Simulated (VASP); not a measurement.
## Run report: InSb, optical-spectrum calculation (part 2 of 3)

Continued. System: InSb (F-43m, 2 atoms in the cell). Method: Kohn-Sham DFT of a periodic cell, PBE, VASP PAW PBE potentials, recommended, no spin polarisation (VASP 6.6.1); cutoff 520 eV, 10×10×10 k-mesh, Gaussian smearing of 0.03 eV. The structure derives from an entry of the Crystallography Open Database.

Geometry of the input (Å; fractional positions):
```
0.0000  3.2603  3.2603
3.2603  0.0000  3.2603
3.2603  3.2603  0.0000
In 0.0000  0.0000  0.0000
Sb 0.2500  0.2500  0.2500
```

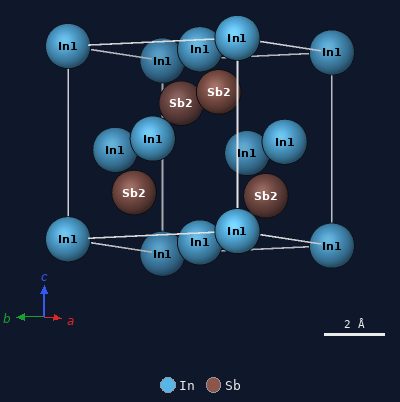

**Figure 1.** The structure as given in the input (spheres-only view of the cell 4 times as large as that of the calculation, set on its symmetry axes, seen at an oblique angle; atoms are numbered from 1 in the order of the input).

Parts of OUTCAR, continued
```
 electrical conductivity sigma (Mega S m-1) (frequency dependency in vasprun.xml)
  --------------------------------------------------------------------------------------
       0.000       0.000      -0.000
       0.000       0.000      -0.000
      -0.000      -0.000       0.000

  frequency dependent IMAGINARY DIELECTRIC FUNCTION (independent particle, no local field effects) density-density
     E(ev)      X         Y         Z        XY        YZ        ZX
  --------------------------------------------------------------------------------------------------------------
     0.00000     0.00000     0.00000     0.00000     0.00000     0.00000     0.00000
     0.63518     0.00000     0.00000     0.00000    -0.00000     0.00000     0.00000
     1.27035     1.85302     1.85302     1.85302    -0.00000     0.00000     0.00000
     1.90553     0.56899     0.56899     0.56899    -0.00000     0.00000     0.00000
     2.54071    12.15260    12.15260    12.15260    -0.00000    -0.00000    -0.00000
     3.17589    32.74111    32.74111    32.74111    -0.00000     0.00000    -0.00000
     3.81106     3.51876     3.51876     3.51876     0.00000     0.00000     0.00000
     4.44624     2.31723     2.31723     2.31723    -0.00000     0.00000     0.00000
     5.08142     4.38074     4.38074     4.38074     0.00000     0.00000    -0.00000
     5.71660     5.18249     5.18249     5.18249    -0.00000     0.00000    -0.00000
     6.35177     1.78844     1.78844     1.78844    -0.00000     0.00000     0.00000
     6.98695     2.62277     2.62277     2.62277    -0.00000     0.00000     0.00000
     7.62213     3.90781     3.90781     3.90781    -0.00000     0.00000     0.00000
     8.25731     0.96805     0.96805     0.96805    -0.00000     0.00000     0.00000
     8.89248     0.51604     0.51604     0.51604    -0.00000     0.00000     0.00000
     9.52766     0.49079     0.49079     0.49079    -0.00000     0.00000     0.00000
    10.16284     0.81646     0.81646     0.81646    -0.00000     0.00000     0.00000
    10.79801     1.19898     1.19898     1.19898     0.00000     0.00000    -0.00000
    11.43319     0.45811     0.45811     0.45811    -0.00000     0.00000    -0.00000
    12.06837     0.34805     0.34805     0.34805    -0.00000     0.00000     0.00000
    12.70355     0.30151     0.30151     0.30151    -0.00000     0.00000     0.00000
    13.33872     0.18381     0.18381     0.18381    -0.00000     0.00000     0.00000
    13.97390     0.13275     0.13275     0.13275     0.00000     0.00000     0.00000
    14.60908     0.15263     0.15263     0.15263    -0.00000     0.00000     0.00000
    15.24426     0.12292     0.12292     0.12292    -0.00000     0.00000     0.00000
    15.87943     0.16734     0.16734     0.16734    -0.00000     0.00000     0.00000
    16.51461     0.22251     0.22251     0.22251    -0.00000     0.00000     0.00000
    17.14979     0.30597     0.30597     0.30597    -0.00000     0.00000     0.00000
    17.78496     0.13173     0.13173     0.13173    -0.00000     0.00000     0.00000
    18.42014     0.29305     0.29305     0.29305    -0.00000     0.00000     0.00000
    19.05532     0.22442     0.22442     0.22442    -0.00000     0.00000     0.00000
    19.69050     0.16133     0.16133     0.16133    -0.00000     0.00000     0.00000
    20.32567     0.11874     0.11874     0.11874    -0.00000     0.00000     0.00000
    20.96085     0.10375     0.10375     0.10375    -0.00000     0.00000     0.00000
    21.59603     0.14426     0.14426     0.14426    -0.00000     0.00000     0.00000
    22.23121     0.05842     0.05842     0.05842    -0.00000     0.00000     0.00000
    22.86638     0.12335     0.12335     0.12335    -0.00000     0.00000     0.00000
    23.50156     0.07400     0.07400     0.07400    -0.00000     0.00000     0.00000
    24.13674     0.16295     0.16295     0.16295    -0.00000     0.00000     0.00000
    24.77192     0.30846     0.30846     0.30846     0.00000     0.00000     0.00000
    25.40709     0.12008     0.12008     0.12008    -0.00000     0.00000     0.00000
    26.04227     0.19681     0.19681     0.19681    -0.00000     0.00000     0.00000
    26.67745     0.15785     0.15785     0.15785    -0.00000     0.00000     0.00000
    27.31262     0.10373     0.10373     0.10373    -0.00000     0.00000     0.00000
    27.94780     0.21517     0.21517     0.21517    -0.00000     0.00000     0.00000
    28.58298     0.11966     0.11966     0.11966    -0.00000     0.00000     0.00000
    29.21816     0.10939     0.10939     0.10939    -0.00000     0.00000     0.00000
    29.85333     0.21551     0.21551     0.21551    -0.00000     0.00000     0.00000
    30.48851     0.21925     0.21925     0.21925    -0.00000     0.00000     0.00000
    31.12369     0.06571     0.06571     0.06571    -0.00000     0.00000     0.00000
    31.75887     0.17933     0.17933     0.17933    -0.00000     0.00000     0.00000
    32.39404     0.05437     0.05437     0.05437    -0.00000     0.00000     0.00000
    33.02922     0.10555     0.10555     0.10555    -0.00000     0.00000     0.00000
    33.66440     0.11946     0.11946     0.11946    -0.00000     0.00000     0.00000
    34.29958     0.26364     0.26364     0.26364    -0.00000     0.00000     0.00000
    34.93475     0.13680     0.13680     0.13680    -0.00000     0.00000     0.00000
    35.56993     0.17486     0.17486     0.17486    -0.00000     0.00000     0.00000
    36.20511     0.21014     0.21014     0.21014    -0.00000     0.00000     0.00000
    36.84028     0.16865     0.16865     0.16865    -0.00000     0.00000     0.00000
    37.47546     0.11358     0.11358     0.11358    -0.00000     0.00000     0.00000
    38.11064     0.10750     0.10750     0.10750    -0.00000     0.00000     0.00000
    38.74582     0.11309     0.11309     0.11309    -0.00000     0.00000     0.00000
    39.38099     0.21371     0.21371     0.21371    -0.00000     0.00000     0.00000
    40.01617     0.15503     0.15503     0.15503    -0.00000     0.00000     0.00000
    40.65135     0.16798     0.16798     0.16798    -0.00000     0.00000     0.00000
    41.28653     0.19827     0.19827     0.19827    -0.00000     0.00000     0.00000
    41.92170     0.06450     0.06450     0.06450    -0.00000     0.00000     0.00000
    42.55688     0.14040     0.14040     0.14040    -0.00000     0.00000     0.00000
    43.19206     0.13904     0.13904     0.13904    -0.00000     0.00000     0.00000
    43.82724     0.01681     0.01681     0.01681    -0.00000     0.00000     0.00000
    44.46241     0.12151     0.12151     0.12151    -0.00000     0.00000     0.00000
    45.09759     0.08752     0.08752     0.08752    -0.00000     0.00000     0.00000
    45.73277     0.11216     0.11216     0.11216    -0.00000     0.00000     0.00000
    46.36794     0.14155     0.14155     0.14155    -0.00000     0.00000     0.00000
    47.00312     0.11246     0.11246     0.11246    -0.00000     0.00000     0.00000
    47.63830     0.04934     0.04934     0.04934    -0.00000     0.00000     0.00000
    48.27348     0.16284     0.16284     0.16284    -0.00000     0.00000     0.00000
    48.90865     0.14217     0.14217     0.14217    -0.00000     0.00000     0.00000
    49.54383     0.12412     0.12412     0.12412    -0.00000     0.00000     0.00000
    50.17901     0.07405     0.07405     0.07405    -0.00000     0.00000     0.00000
    50.81419     0.05659     0.05659     0.05659    -0.00000     0.00000     0.00000
    51.44936     0.03914     0.03914     0.03914     0.00000     0.00000     0.00000
    52.08454     0.00478     0.00478     0.00478    -0.00000     0.00000     0.00000
    52.71972     0.00092     0.00092     0.00092    -0.00000     0.00000     0.00000
    53.35489     0.00000     0.00000     0.00000    -0.00000     0.00000     0.00000
    53.99007     0.00000     0.00000     0.00000    -0.00000     0.00000     0.00000
    54.62525     0.00000     0.00000     0.00000    -0.00000     0.00000     0.00000
    55.26043     0.00000     0.00000     0.00000    -0.00000     0.00000     0.00000
    55.89560     0.00000     0.00000     0.00000    -0.00000     0.00000     0.00000
    56.53078     0.00000     0.00000     0.00000    -0.00000     0.00000     0.00000
    57.16596     0.00000     0.00000     0.00000    -0.00000     0.00000     0.00000
    57.80114     0.00000     0.00000     0.00000    -0.00000     0.00000     0.00000
    58.43631     0.00000     0.00000     0.00000    -0.00000     0.00000     0.00000
    59.07149     0.00000     0.00000     0.00000    -0.00000     0.00000     0.00000
    59.70667     0.00000     0.00000     0.00000    -0.00000     0.00000     0.00000
    60.34185     0.00000     0.00000     0.00000    -0.00000     0.00000     0.00000
    60.97702     0.00000     0.00000     0.00000    -0.00000     0.00000     0.00000
    61.61220     0.00000     0.00000     0.00000    -0.00000     0.00000     0.00000
    62.24738     0.00000     0.00000     0.00000    -0.00000     0.00000     0.00000
    62.88255     0.00000     0.00000     0.00000    -0.00000     0.00000     0.00000

  frequency dependent      REAL DIELECTRIC FUNCTION (independent particle, no local field effects) density-density
     E(ev)        X           Y           Z          XY          YZ          ZX
  --------------------------------------------------------------------------------------------------------------
     0.00000    26.65308    26.65308    26.65308    -0.00000     0.00000     0.00000
     0.63518    21.58542    21.58542    21.58542     0.00000     0.00000     0.00000
     1.27035    33.59856    33.59856    33.59856     0.00000     0.00000     0.00000
     1.90553     7.91759     7.91759     7.91759    -0.00000    -0.00000     0.00000
     2.54071     3.50846     3.50846     3.50846    -0.00000    -0.00000     0.00000
     3.17589    14.50575    14.50575    14.50575    -0.00000    -0.00000     0.00000
     3.81106     2.50295     2.50295     2.50295     0.00000     0.00000    -0.00000
     4.44624    -7.44041    -7.44041    -7.44041    -0.00000    -0.00000    -0.00000
     5.08142    -4.78154    -4.78154    -4.78154    -0.00000    -0.00000     0.00000
     5.71660    -4.41300    -4.41300    -4.41300     0.00000    -0.00000    -0.00000
     6.35177    -3.24539    -3.24539    -3.24539     0.00000    -0.00000    -0.00000
     6.98695    -2.48569    -2.48569    -2.48569     0.00000    -0.00000    -0.00000
     7.62213    -1.33508    -1.33508    -1.33508     0.00000    -0.00000     0.00000
     8.25731    -2.18861    -2.18861    -2.18861    -0.00000    -0.00000    -0.00000
     8.89248    -1.74189    -1.74189    -1.74189    -0.00000     0.00000    -0.00000
     9.52766    -1.21167    -1.21167    -1.21167    -0.00000    -0.00000    -0.00000
    10.16284    -0.75716    -0.75716    -0.75716     0.00000    -0.00000    -0.00000
    10.79801    -0.62499    -0.62499    -0.62499     0.00000    -0.00000    -0.00000
    11.43319    -0.49470    -0.49470    -0.49470     0.00000    -0.00000    -0.00000
    12.06837    -0.34437    -0.34437    -0.34437     0.00000    -0.00000    -0.00000
    12.70355    -0.04996    -0.04996    -0.04996     0.00000    -0.00000    -0.00000
    13.33872     0.03638     0.03638     0.03638    -0.00000    -0.00000    -0.00000
    13.97390     0.11055     0.11055     0.11055    -0.00000    -0.00000    -0.00000
    14.60908     0.24245     0.24245     0.24245     0.00000    -0.00000    -0.00000
    15.24426     0.37150     0.37150     0.37150    -0.00000    -0.00000    -0.00000
    15.87943     0.45577     0.45577     0.45577    -0.00000    -0.00000    -0.00000
    16.51461     0.44542     0.44542     0.44542    -0.00000    -0.00000    -0.00000
    17.14979     0.51311     0.51311     0.51311    -0.00000    -0.00000    -0.00000
    17.78496     0.49112     0.49112     0.49112     0.00000    -0.00000    -0.00000
    18.42014     0.53358     0.53358     0.53358    -0.00000    -0.00000    -0.00000
    19.05532     0.57821     0.57821     0.57821    -0.00000    -0.00000    -0.00000
    19.69050     0.56717     0.56717     0.56717    -0.00000    -0.00000    -0.00000
    20.32567     0.60807     0.60807     0.60807    -0.00000    -0.00000    -0.00000
    20.96085     0.60163     0.60163     0.60163    -0.00000    -0.00000    -0.00000
    21.59603     0.71438     0.71438     0.71438     0.00000    -0.00000     0.00000
    22.23121     0.70751     0.70751     0.70751     0.00000    -0.00000    -0.00000
    22.86638     0.69677     0.69677     0.69677    -0.00000    -0.00000    -0.00000
    23.50156     0.79771     0.79771     0.79771    -0.00000    -0.00000    -0.00000
    24.13674     0.81351     0.81351     0.81351     0.00000    -0.00000    -0.00000
    24.77192     0.71970     0.71970     0.71970    -0.00000    -0.00000    -0.00000
    25.40709     0.80108     0.80108     0.80108     0.00000    -0.00000    -0.00000
    26.04227     0.75470     0.75470     0.75470    -0.00000    -0.00000    -0.00000
    26.67745     0.81734     0.81734     0.81734     0.00000    -0.00000     0.00000
    27.31262     0.79469     0.79469     0.79469    -0.00000    -0.00000    -0.00000
    27.94780     0.84066     0.84066     0.84066     0.00000    -0.00000    -0.00000
    28.58298     0.81590     0.81590     0.81590     0.00000    -0.00000    -0.00000
    29.21816     0.80473     0.80473     0.80473     0.00000    -0.00000    -0.00000
    29.85333     0.82475     0.82475     0.82475    -0.00000    -0.00000    -0.00000
    30.48851     0.80103     0.80103     0.80103     0.00000    -0.00000     0.00000
    31.12369     0.83227     0.83227     0.83227    -0.00000    -0.00000    -0.00000
    31.75887     0.86727     0.86727     0.86727    -0.00000    -0.00000    -0.00000
    32.39404     0.85875     0.85875     0.85875    -0.00000    -0.00000    -0.00000
    33.02922     0.81209     0.81209     0.81209     0.00000    -0.00000    -0.00000
    33.66440     0.87943     0.87943     0.87943    -0.00000    -0.00000    -0.00000
    34.29958     0.87688     0.87688     0.87688    -0.00000    -0.00000     0.00000
    34.93475     0.83203     0.83203     0.83203    -0.00000    -0.00000     0.00000
    35.56993     0.82859     0.82859     0.82859    -0.00000    -0.00000    -0.00000
    36.20511     0.83475     0.83475     0.83475    -0.00000    -0.00000    -0.00000
    36.84028     0.83242     0.83242     0.83242     0.00000     0.00000    -0.00000
    37.47546     0.84651     0.84651     0.84651    -0.00000    -0.00000    -0.00000
    38.11064     0.87893     0.87893     0.87893     0.00000    -0.00000    -0.00000
    38.74582     0.91084     0.91084     0.91084     0.00000    -0.00000    -0.00000
    39.38099     0.87018     0.87018     0.87018    -0.00000    -0.00000    -0.00000
    40.01617     0.81624     0.81624     0.81624     0.00000    -0.00000    -0.00000
    40.65135     0.86252     0.86252     0.86252     0.00000    -0.00000    -0.00000
    41.28653     0.86618     0.86618     0.86618     0.00000    -0.00000    -0.00000
    41.92170     0.85263     0.85263     0.85263    -0.00000    -0.00000    -0.00000
    42.55688     0.86521     0.86521     0.86521    -0.00000    -0.00000    -0.00000
    43.19206     0.85948     0.85948     0.85948    -0.00000    -0.00000    -0.00000
    43.82724     0.83424     0.83424     0.83424     0.00000    -0.00000    -0.00000
    44.46241     0.89703     0.89703     0.89703    -0.00000     0.00000    -0.00000
    45.09759     0.85889     0.85889     0.85889    -0.00000    -0.00000    -0.00000
    45.73277     0.85764     0.85764     0.85764    -0.00000    -0.00000    -0.00000
    46.36794     0.85003     0.85003     0.85003    -0.00000    -0.00000    -0.00000
    47.00312     0.87082     0.87082     0.87082    -0.00000    -0.00000     0.00000
    47.63830     0.85824     0.85824     0.85824    -0.00000    -0.00000     0.00000
    48.27348     0.85554     0.85554     0.85554    -0.00000    -0.00000    -0.00000
    48.90865     0.77878     0.77878     0.77878    -0.00000    -0.00000     0.00000
    49.54383     0.84047     0.84047     0.84047     0.00000    -0.00000     0.00000
    50.17901     0.78329     0.78329     0.78329     0.00000    -0.00000     0.00000
    50.81419     0.78326     0.78326     0.78326     0.00000    -0.00000     0.00000
    51.44936     0.79226     0.79226     0.79226    -0.00000    -0.00000    -0.00000
    52.08454     0.77865     0.77865     0.77865    -0.00000    -0.00000    -0.00000
    52.71972     0.81562     0.81562     0.81562    -0.00000    -0.00000    -0.00000
    53.35489     0.83407     0.83407     0.83407    -0.00000    -0.00000    -0.00000
    53.99007     0.84656     0.84656     0.84656    -0.00000    -0.00000    -0.00000
    54.62525     0.85608     0.85608     0.85608    -0.00000    -0.00000    -0.00000
    55.26043     0.86388     0.86388     0.86388    -0.00000    -0.00000    -0.00000
    55.89560     0.87052     0.87052     0.87052    -0.00000    -0.00000    -0.00000
    56.53078     0.87631     0.87631     0.87631    -0.00000    -0.00000    -0.00000
    57.16596     0.88147     0.88147     0.88147    -0.00000    -0.00000    -0.00000
    57.80114     0.88611     0.88611     0.88611    -0.00000    -0.00000    -0.00000
    58.43631     0.89033     0.89033     0.89033    -0.00000    -0.00000    -0.00000
    59.07149     0.89421     0.89421     0.89421    -0.00000    -0.00000    -0.00000
    59.70667     0.89779     0.89779     0.89779    -0.00000    -0.00000    -0.00000
    60.34185     0.90111     0.90111     0.90111    -0.00000    -0.00000    -0.00000
    60.97702     0.90421     0.90421     0.90421    -0.00000    -0.00000    -0.00000
    61.61220     0.90711     0.90711     0.90711    -0.00000    -0.00000    -0.00000
    62.24738     0.90984     0.90984     0.90984    -0.00000    -0.00000    -0.00000
    62.88255     0.91242     0.91242     0.91242    -0.00000    -0.00000    -0.00000
```

Cost: the VASP run behind this (2 atoms in its input) took 29 s (wall time) on 4 MPI ranks of Intel Xeon 6975P-C (Granite Rapids). The command was `mpirun -np 4 vasp_std > vasp.out`. The host was shared with other jobs.
